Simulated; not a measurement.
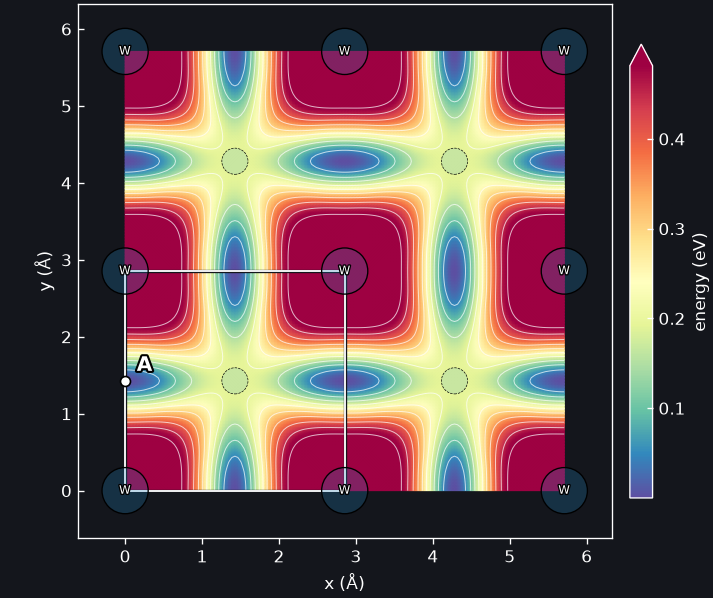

H on a W(100) slab cut from the Fm-3m phase, its upper half relaxed before the scan (12 atoms of substrate and one adsorbate in a 2 × 2 cell). H is moved over the surface cell; relaxed at each place: the height of the adsorbate's atoms; substrate rigid; the origin of the map has the adsorbate above W9. Places are given modulo a cell vector. The map is drawn in real space over the plane of the surface. Grid: 6 × 6 points; 10 points were computed and 26 follow by symmetry. Places are given in fractions of the 1 × 1 surface cell. Energies are in eV, from the lowest grid point. All numbers below come from an electronic-structure code, DFT PBE, scalar-relativistic, plane waves, PAW. Settings: cutoff 420 eV, k-mesh 5×5×1, gaussian smearing 0.1 eV, no spin polarisation.

In the figure: a smooth colour map with a few white contour lines, labelled circles for the atoms of the top layer and small ones for the second layer, the outline of one cell of the 2 × 2 shown, one colour for all values above the top of the scale, the point A. Between grid points the surface is interpolated.

Question: Find the lowest pass out of the well at A.

Answer: The easiest path leads from the well at a bridge site between two W atoms, (0/6, 3/6) of the cell vectors to a well of about the same depth at a bridge site between two W atoms, (3/6, 0/6) of the cell vectors. Its highest point lies about 0.19 eV above the bottom of the first well on the interpolated surface, at about (0.47, 0.50) of the cell vectors. This is the barrier on the constrained surface; relaxing the other coordinates would change it.

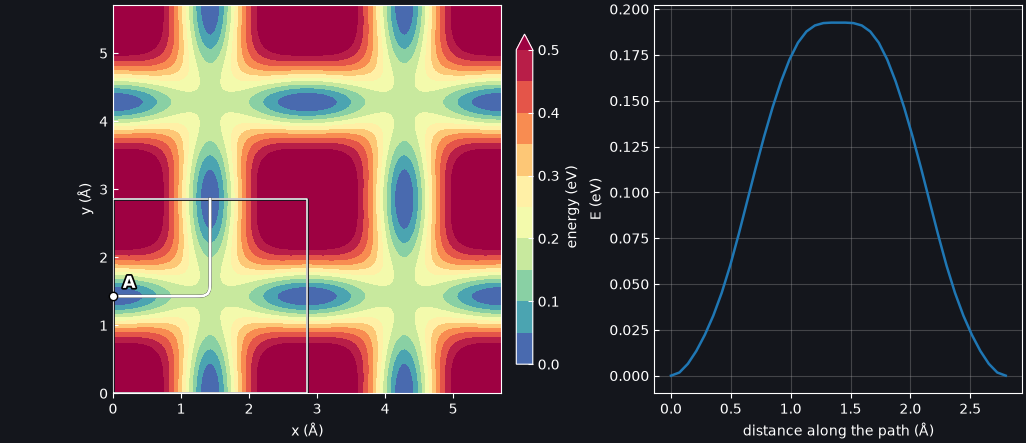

The picture shows filled contours, a line along the lowest path, the outline of one cell of the 2 × 2 shown, one colour for all values above the top of the scale, the energy along the path at the right. Between grid points the surface is interpolated.

PAW datasets: the set soft_1.

Run time: the run behind this (13 atoms in its input) took 14 min of wall time on 4 threads of Arm Neoverse N1. Command: `dft run input.yaml --threads 4 --pin off --max-ram 12288MiB --backend cpu --events-out ev --progress --plain --runs-dir out`. The host was shared, and the program was a development build.
